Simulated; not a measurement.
# Single-point calculation of AgSbTe2

- system: AgSbTe2 (P4/mmm, 4 atoms in the cell)
- method: DFT, PBE, plane waves, PAW, no spin polarisation

The structure derives from an entry of the Crystallography Open Database.

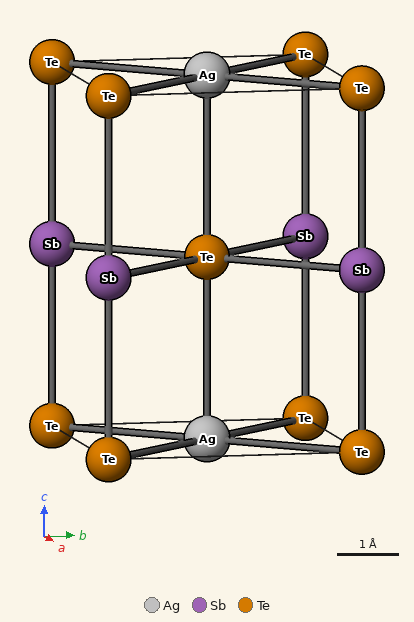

**Figure 1.** The input geometry (ball-and-stick view of the cell of the calculation, seen slightly off an axis). Near neighbours in the crystal (not all of them lie inside the picture): Ag has 6 Te at 3.03 Å; Sb has 6 Te at 3.03 Å; Te has 4 Ag at 3.03 Å and 2 Sb at 3.03 Å; Te has 2 Ag at 3.03 Å and 4 Sb at 3.03 Å.

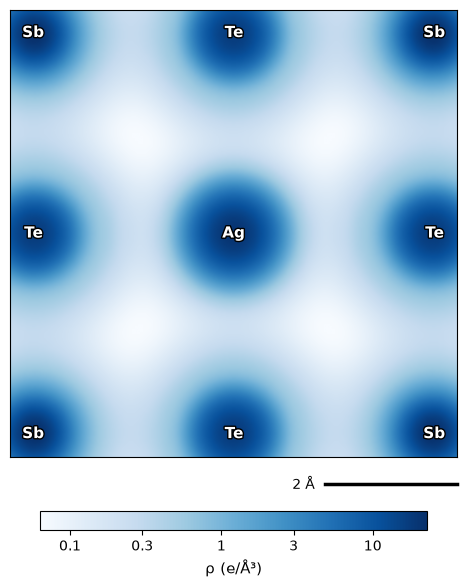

**Figure 2.** Valence pseudo-density on the (11̄0) plane of the conventional cell. The plane passes through Ag, Sb and Te nuclei. Ag–Te (3.03 Å): ρ at the midpoint is about 0.23 e/Å³. Sb–Te (3.03 Å): the density is about 0.29 e/Å³ at the midpoint. Away from the nuclei the density in this plane falls to 0.06 e/Å³ at its lowest. In a PAW calculation such maps are meaningful between the atoms, not at the nuclei.

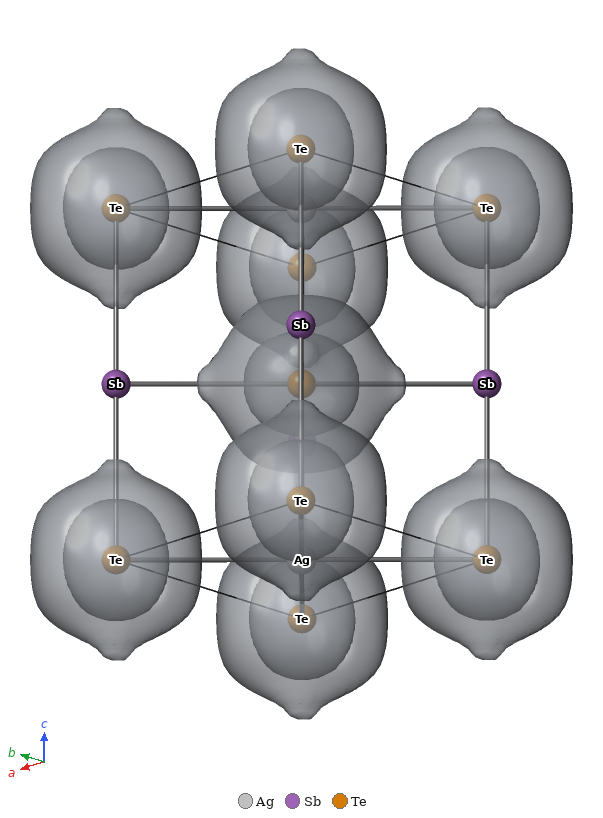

**Figure 3.** Isosurface of the electron localisation function at 0.5 (grey), seen at an oblique angle. Only the valence region is drawn (cores and ρ < 0.01 e/Å³ removed). Sticks mark near contacts. The outline is the cell set on symmetry axes. Profiles from the grid: Ag–Te (3.03 Å): the ELF peaks at about 0.65 in the valence shell of Te, 1.2 Å from its nucleus, and drops to about 0.15 between the two atoms. Sb–Te (3.03 Å): the ELF is about 0.55 at the midpoint.

These pictures come from the run below.

Input
```yaml
crystal:
  lattice:
    - [4.2898, 0.0, 0.0]
    - [0.0, 4.2898, 0.0]
    - [0.0, 0.0, 6.0667]
  atoms:
    - { symbol: Ag, position: [0.5, 0.5, 0.0] }
    - { symbol: Sb, position: [0.0, 0.0, 0.5] }
    - { symbol: Te, position: [0.0, 0.0, 0.0] }
    - { symbol: Te, position: [0.5, 0.5, 0.5] }
kpoints:
  mp_grid: { grid: [10, 10, 7] }
  band_path:
    path:
      - [0.0, 0.0, 0.0]
      - [0.0, 0.5, 0.0]
      - [0.5, 0.5, 0.0]
      - [0.0, 0.0, 0.0]
      - [0.0, 0.0, 0.5]
      - [0.0, 0.5, 0.5]
      - [0.5, 0.5, 0.5]
      - [0.0, 0.0, 0.5]
      - [0.0, 0.5, 0.0]
    npoints: 14
scf:
  occupations: { method: fermi_dirac, width: 0.05 }
  lower_state_search: "off"
  initial_density: { chi_scale: 0.1 }
hamiltonian:
  xc: pbe
  pseudopotentials: { kind: paw }
output:
  forces: true
  stress: true
  eigenvalues: true
  efg: { contact_densities: true }
  populations: true
  write_density: true
  write_potential: true
  elf: true
  volumetric_format: npy
```

Launched with:
```bash
dft run input.yaml --threads 1 --pin off --max-ram 3072MiB --backend cpu --events-out ev --progress --plain --runs-dir out
```

Output
```
Ag, Sb, Te: output.efg is read without spin–orbit coupling, which moves field gradients at and beside such atoms by some per cent and up to a factor of two; PAW files take it under magnetization.noncollinear and magnetization.spin_orbit
Engine: dft, aarch64-unknown-linux-gnu
Pseudopotentials: kind: paw
Pseudopotential: Ag, paw, valence charge 19, recommended cutoff 420 eV (normal), Ag.paw
Pseudopotential: Sb, paw, valence charge 15, recommended cutoff 420 eV (normal), Sb.paw
Pseudopotential: Te, paw, valence charge 16, recommended cutoff 420 eV (normal), Te.paw
Functional definition: PBE
  parameter kappa = 0.804
  parameter beta = 0.06672455060314922
  exchange = pbe_x(kappa = kappa, mu = beta*pi^2/3)
  correlation = pbe_c(beta = beta)
Crystal: 4 atoms, lattice volume = 111.642 Å³
Basis set: ecut = 420 eV, 2173 PW (Γ), exchange–correlation on 60×60×90 points (8 copies of the dense FFT grid, shifted against one another)
Bands: 40, of which v1, the nominal top of the filled ones, is band 33 counted from 1 (32 counted from 0)
Symmetry: 16 space group operations
Space group: P4/mmm (ITA 123), of the structure as read, at distance tolerance 4.8e-5 Å
k-points: 84 of 700
Non-local potential: Ag, projectors of the file, l = 0: 3, l = 1: 2, l = 2: 2, l = 3: 1
Non-local potential: Sb, projectors of the file, l = 0: 2, l = 1: 2, l = 2: 2, l = 3: 2
Non-local potential: Te, projectors of the file, l = 0: 2, l = 1: 2, l = 2: 2, l = 3: 2
PAW form: soft (Blöchl's): semilocal exchange-correlation on the pseudo side does not see the compensation charge
PAW one-centre angular grid: Ag, 590 points (default); XC on 64 Gauss nodes
PAW one-centre angular grid: Sb, 590 points (default); XC on 64 Gauss nodes
PAW one-centre angular grid: Te, 590 points (default); XC on 64 Gauss nodes
Initial density: superposition of atomic densities (chi_scale 0.1, normalization cell, long waves kept (reshape's long-wave potential 0.01 eV rms))
Initial wavefunctions: pseudopotential atomic-orbital guess
Functional: x = pbe(κ = 0.804, μ = 0.2195149727645171), c = pbe(β = 0.06672455060314922)
SCF iter   1: F=—  HF=-28035.205865 eV  |F-HF|=—  |Δ(HF+E_count)|=         —  Δρ=1.54e-2  dr2=7.94e-1  ethr=3.10e-3  ⟨swp⟩=7.5  Hψ=13633  notcnv=0  defer=10
preconditioner: auto → Kerker (q_TF=auto, 2.499 Å⁻¹)  [metal: Δε(μ)=0.045 eV  Ē_g=8.621 eV  σ=0.050 eV  W_gap=0.22  n_scr=28 (ndim 8)  ℏωp=18.6 eV  f_vac=0.000  D(μ)=1.20/eV (n_scr^D=2)]
SCF iter   2: F=—  HF=-28035.121685 eV  |F-HF|=—  |Δ(HF+E_count)|=   8.42e-2  Δρ=9.86e-3  dr2=3.05e-1  ethr=1.20e-3  ⟨swp⟩=1.9  Hψ=4250  notcnv=0  defer=90
SCF iter   3: F=—  HF=-28035.073619 eV  |F-HF|=—  |Δ(HF+E_count)|=   4.81e-2  Δρ=2.74e-3  dr2=1.67e-2  ethr=4.62e-4  ⟨swp⟩=2.6  Hψ=4625  notcnv=0  defer=119
SCF iter   4: F=—  HF=-28035.072910 eV  |F-HF|=—  |Δ(HF+E_count)|=   7.09e-4  Δρ=1.34e-3  dr2=3.30e-3  ethr=2.53e-5  ⟨swp⟩=2.1  Hψ=4548  notcnv=0  defer=114
SCF iter   5: F=—  HF=-28035.072715 eV  |F-HF|=—  |Δ(HF+E_count)|=   1.95e-4  Δρ=4.67e-4  dr2=6.00e-4  ethr=4.99e-6  ⟨swp⟩=2.4  Hψ=5645  notcnv=0  defer=112
SCF iter   6: F=—  HF=-28035.072734 eV  |F-HF|=—  |Δ(HF+E_count)|=   1.85e-5  Δρ=1.79e-4  dr2=4.09e-5  ethr=9.09e-7  ⟨swp⟩=2.0  Hψ=4244  notcnv=0  defer=112
SCF iter   7: F=—  HF=-28035.072703 eV  |F-HF|=—  |Δ(HF+E_count)|=   3.09e-5  Δρ=4.59e-5  dr2=2.15e-6  ethr=6.20e-8  ⟨swp⟩=2.0  Hψ=5970  notcnv=0  defer=111
SCF iter   8: F=—  HF=-28035.072703 eV  |F-HF|=—  |Δ(HF+E_count)|=   1.08e-7  Δρ=1.17e-5  dr2=1.47e-7  ethr=3.26e-9  ⟨swp⟩=2.0  Hψ=5284  notcnv=0  defer=111
SCF iter   9: F=-28035.072703 eV  HF=-28035.072703 eV  |F-HF|=1.57e-9  |Δ(HF+E_count)|=   3.68e-8  Δρ=3.07e-6  dr2=1.47e-8  ethr=1.52e-10  ⟨swp⟩=15.7  Hψ=25861  notcnv=0
SCF 1 converged in 9 iterations: F = -28035.072703 eV  dr2 = 1.47e-8
  greatest PAW one-centre occupation: 1.000 electrons in one spin orbital (limit 2), on the Ag atom at site 0 (counted from 0), in its partial waves of l = 0
NSCF: frozen V_eff on 113 k-points
SCF converged after 9 iterations
Free energy (F): -28035.072703 eV
Harris-Foulkes:  -28035.072703 eV  (|F-HF|=1.57e-9)
Internal energy: -28035.061255 eV  (E = F + TS)
E sigma→0 (E₀):  -28035.066979 eV
Entropy (-TS):   -0.011448 eV (-2.862 meV/atom)
Fermi energy:    10.692469 eV
--- Per-component energies (eV) ---
  E_band       = -975.827613
  E_kinetic    = 1094.961860
  E_local      = -6750.609187  (includes V_loc(G=0)·N_el)
  E_nonlocal   = -177.103188
  E_hartree    = 3531.040713
  E_xc         = -571.153640
  E_vxc        = -538.387320  (∫ρ·V_xc dr)
  E_paw        = -17802.786987  (= ΣΔE_a)
  E_vpaw       = -1666.778030  (= ΣTr[D̂ρ^β])
  E_aug_tail   = -0.000024  (compensation charges beyond the density's cutoff)
  E_ewald      = -7359.410802
  E_smearing   = -0.011448  (= −TS)
  E_closure    = 0.000000  (closes the sum)
  Σ components = -28035.072703   (vs F -28035.072703, Δ=0.00e0)
--- Forces (eV/Å), atoms counted from 1 ---
  atom   1  Ag     0.00000000    -0.00000000     0.00000000
  atom   2  Sb    -0.00000000     0.00000000     0.00000000
  atom   3  Te    -0.00000000    -0.00000000     0.00000000
  atom   4  Te    -0.00000000     0.00000000     0.00000000
  max |Σ_I F_I| component: 2.25e-29 eV/Å
--- Stress (GPa, compression-positive) ---
        1.792509       0.000000       0.000000
        0.000000       1.792509       0.000000
        0.000000       0.000000       0.574660
  P = ⅓ Tr σ = 1.3866 GPa (13.866 kbar)
--- PAW observables at the nuclei: V_zz in 10²¹ V/m², potentials from the cell's mean, atoms counted from 1 ---
  atom   1  Ag V_zz =    +0.488763   η = 0.0000   by run symmetry: allowed
            electrostatic potential = -7477.628174 V   contact ρ = 948385.699845 e/Å³
  atom   2  Sb V_zz =    +2.391431   η = 0.0000   by run symmetry: allowed
            electrostatic potential = -8409.766670 V   contact ρ = 1350144.947139 e/Å³
  atom   3  Te V_zz =   +27.561067   η = 0.0000   by run symmetry: allowed
            electrostatic potential = -8649.708531 V   contact ρ = 1468752.178591 e/Å³
  atom   4  Te V_zz =   -27.325188   η = 0.0000   by run symmetry: allowed
            electrostatic potential = -8649.372888 V   contact ρ = 1468761.338024 e/Å³
--- Band table (eV; the first three rows and the last of 84) ---
  k-point 0: bands = ["-80.7728", "-44.2734", "-44.2657", "-44.2657", "-26.4867", "-26.4841", "-26.3977", "-26.3977", "-26.3738", "-26.1074", "-26.0743", "-26.0743", "-25.9926", "-25.9914", "-18.7414", "-18.7386", "-18.7384", "-18.7311", "-18.7311", "-2.4464", "-0.2249", "3.6868", "5.1930", "6.6302", "6.7401", "6.8490", "6.8490", "6.9005", "6.9005", "7.0052", "9.3712", "9.7245", "9.7245", "11.5707", "13.4489", "14.2896", "14.2896", "15.0395", "16.6746", "16.6746"]
  k-point 1: bands = ["-80.7728", "-44.2734", "-44.2657", "-44.2657", "-26.4867", "-26.4841", "-26.3977", "-26.3977", "-26.3738", "-26.1073", "-26.0742", "-26.0742", "-25.9926", "-25.9914", "-18.7415", "-18.7386", "-18.7384", "-18.7311", "-18.7311", "-2.4001", "-0.3157", "3.5071", "5.5596", "6.6309", "6.6880", "6.6880", "6.7402", "6.9706", "7.1042", "7.1042", "9.2812", "9.6451", "9.6451", "12.0346", "13.4672", "14.1448", "14.2620", "14.2620", "16.9233", "16.9233"]
  k-point 2: bands = ["-80.7728", "-44.2734", "-44.2657", "-44.2657", "-26.4867", "-26.4841", "-26.3977", "-26.3977", "-26.3736", "-26.1071", "-26.0742", "-26.0742", "-25.9926", "-25.9914", "-18.7419", "-18.7386", "-18.7384", "-18.7311", "-18.7311", "-2.2806", "-0.5359", "3.2970", "5.8781", "6.5603", "6.5603", "6.6325", "6.7403", "7.3408", "7.3408", "7.3884", "9.1763", "9.4556", "9.4556", "12.3272", "13.2995", "13.5113", "14.2299", "14.2299", "16.5411", "17.4940"]
  k-point 83: bands = ["-80.7728", "-44.2734", "-44.2661", "-44.2661", "-26.4873", "-26.4816", "-26.3980", "-26.3980", "-26.3727", "-26.1062", "-26.0745", "-26.0745", "-25.9932", "-25.9891", "-18.7452", "-18.7383", "-18.7321", "-18.7321", "-18.7320", "-0.3453", "-0.2253", "1.3312", "4.9652", "4.9652", "6.0809", "6.9650", "6.9650", "7.0341", "7.1766", "7.4616", "7.4616", "8.2956", "9.5297", "11.3401", "13.6392", "15.6932", "15.6932", "16.2349", "16.2349", "16.4795"]
--- Löwdin populations: 4 sites ---
  site symbol       q [e]
     0     Ag     18.5517
     1     Sb     14.8089
     2     Te     16.3083
     3     Te     16.1025
  spilling = 0.003462 (of n_electrons = 66.000000)
```

File rho_z.tsv
```
# z_ang	rho[e/angstrom^3]
# format = dft-planar-average/11
# lattice	4.289800000	0.000000000	0.000000000
# lattice	0.000000000	4.289800000	0.000000000
# lattice	0.000000000	0.000000000	6.066700000
# sites	4
# site	47	2.144900000	2.144900000	0.000000000
# site	51	0.000000000	0.000000000	3.033350000
# site	52	0.000000000	0.000000000	0.000000000
# site	52	2.144900000	2.144900000	3.033350000
0.000000	1.855043e0
0.134816	1.738620e0
0.269631	1.432602e0
0.404447	1.041820e0
0.539262	6.794848e-1
0.674078	4.174932e-1
0.808893	2.646690e-1
0.943709	1.841504e-1
1.078524	1.379550e-1
1.213340	1.104381e-1
1.348156	9.605270e-2
1.482971	9.172666e-2
1.617787	9.638249e-2
1.752602	1.102138e-1
1.887418	1.343115e-1
2.022233	1.707286e-1
2.157049	2.223367e-1
2.291864	3.028355e-1
2.426680	4.477423e-1
2.561496	6.919481e-1
2.696311	1.027275e0
2.831127	1.374241e0
2.965942	1.600928e0
3.100758	1.600928e0
3.235573	1.374241e0
3.370389	1.027275e0
3.505204	6.919481e-1
3.640020	4.477423e-1
3.774836	3.028355e-1
3.909651	2.223367e-1
4.044467	1.707286e-1
4.179282	1.343115e-1
4.314098	1.102138e-1
4.448913	9.638249e-2
4.583729	9.172666e-2
4.718544	9.605270e-2
4.853360	1.104381e-1
4.988176	1.379550e-1
5.122991	1.841504e-1
5.257807	2.646690e-1
5.392622	4.174932e-1
5.527438	6.794848e-1
5.662253	1.041820e0
5.797069	1.432602e0
5.931884	1.738620e0
```

File v_z.tsv
```
# z_ang	v_es[eV]	v_tot[eV]
# format = dft-planar-average/11
# xc	pbe
# density_cutoff_ev	1680
# datasets	Ag=:simpson_from_first_knot:soft	Sb=:simpson_from_first_knot:soft	Te=:simpson_from_first_knot:soft
# lattice	4.289800000	0.000000000	0.000000000
# lattice	0.000000000	4.289800000	0.000000000
# lattice	0.000000000	0.000000000	6.066700000
# sites	4
# site	47	2.144900000	2.144900000	0.000000000
# site	51	0.000000000	0.000000000	3.033350000
# site	52	0.000000000	0.000000000	0.000000000
# site	52	2.144900000	2.144900000	3.033350000
0.000000	6.284993e0	-6.797145e0
0.134816	6.145272e0	-6.808104e0
0.269631	5.866343e0	-6.697913e0
0.404447	5.772581e0	-6.167451e0
0.539262	6.170100e0	-4.956045e0
0.674078	7.203264e0	-3.008994e0
0.808893	8.789091e0	-5.074144e-1
0.943709	1.056374e1	2.106051e0
1.078524	1.197776e1	4.223952e0
1.213340	1.279280e1	5.491487e0
1.348156	1.318856e1	6.034551e0
1.482971	1.326522e1	6.145459e0
1.617787	1.303837e1	5.874226e0
1.752602	1.249095e1	5.092041e0
1.887418	1.155323e1	3.706831e0
2.022233	1.003539e1	1.562919e0
2.157049	8.029486e0	-1.169627e0
2.291864	6.084483e0	-3.903457e0
2.426680	4.715889e0	-6.109468e0
2.561496	4.120266e0	-7.524492e0
2.696311	4.186958e0	-8.139437e0
2.831127	4.595254e0	-8.203789e0
2.965942	4.942334e0	-8.091324e0
3.100758	4.942334e0	-8.091324e0
3.235573	4.595254e0	-8.203789e0
3.370389	4.186958e0	-8.139437e0
3.505204	4.120266e0	-7.524492e0
3.640020	4.715889e0	-6.109468e0
3.774836	6.084483e0	-3.903457e0
3.909651	8.029486e0	-1.169627e0
4.044467	1.003539e1	1.562919e0
4.179282	1.155323e1	3.706831e0
4.314098	1.249095e1	5.092041e0
4.448913	1.303837e1	5.874226e0
4.583729	1.326522e1	6.145459e0
4.718544	1.318856e1	6.034551e0
4.853360	1.279280e1	5.491487e0
4.988176	1.197776e1	4.223952e0
5.122991	1.056374e1	2.106051e0
5.257807	8.789091e0	-5.074144e-1
5.392622	7.203264e0	-3.008994e0
5.527438	6.170100e0	-4.956045e0
5.662253	5.772581e0	-6.167451e0
5.797069	5.866343e0	-6.697913e0
5.931884	6.145272e0	-6.808104e0
```

Key numbers

- outcome: converged
- space group (tolerance 0.01 Å): P4/mmm (123)
- electrons treated: 66
- free energy: −28035.0727 eV
- Fermi energy: 10.692 eV
- pressure: 1.39 GPa
- largest force (length of the vector): under 0.001 eV/Å
- hardware: 1 thread of Arm Neoverse V1, 24 GiB of memory available, shared host
- wall time: 46 s
- peak memory: 0.62 GiB

Settings chosen away from the usual ones: scf.lower_state_search = "off", scf.initial_density.chi_scale = 0.1. The program warns: the field gradients leave out spin–orbit coupling.
